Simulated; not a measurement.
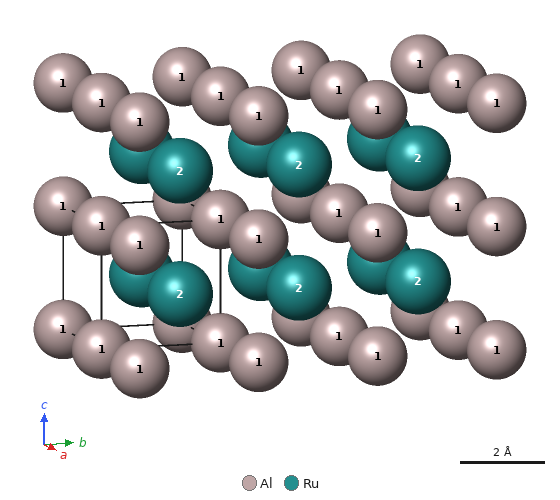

The starting point is a symmetric starting cell of AlRu. A spheres-only model of the cell of the calculation, repeated 2 × 3 × 2 with one cell outlined, seen slightly off an axis.

Computed with an electronic-structure code, DFT PBEsol, scalar-relativistic, plane waves, PAW. Set-up: plane-wave cutoff 420 eV; k-point mesh 12 × 12 × 12; occupations gaussian; smearing width 0.1 eV; no spin polarisation.

Change: Atoms are displaced by 0.19 Å: Al1 0.19 Å along +c, Ru2 0.19 Å along −c. No relaxation follows. The starting cell wasn't computed here and needn't be at equilibrium, so pressure and forces aren't due to the change alone.

What does the calculation give for the changed structure?

The pressure is 6.9 GPa (not all of it need come from the change, since the unchanged cell can be under pressure at this level too). The principal stresses (compression positive) are −0.3 GPa along c and 10.4 GPa across it. The largest forces, 2.8 eV/Å, act on Al1 and Ru2; on Ru2 it points along +c. The forces point straight back along the displacements (cosine −1.00). Among the bonded contacts that change: Al–Ru 2.591 → 2.394 to 2.824 Å. The space group (tolerance 0.01 Å) goes from Pm-3m (No. 221) to P4mm (No. 99).

The changed structure in the same view:

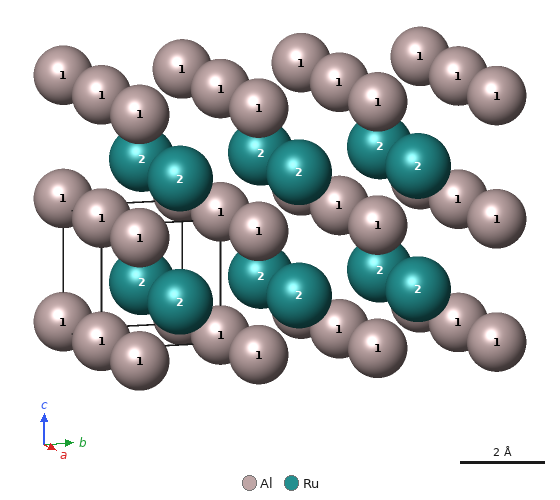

Time and hardware: the PBEsol single point behind this (2 atoms in its input) took 3.2 s (wall time) on one thread (processor not recorded). The command was `dft run input.yaml --threads 1 --pin off --max-ram 1331MiB --backend cpu --events-out ev --progress --plain --runs-dir out`. The program was a development build.
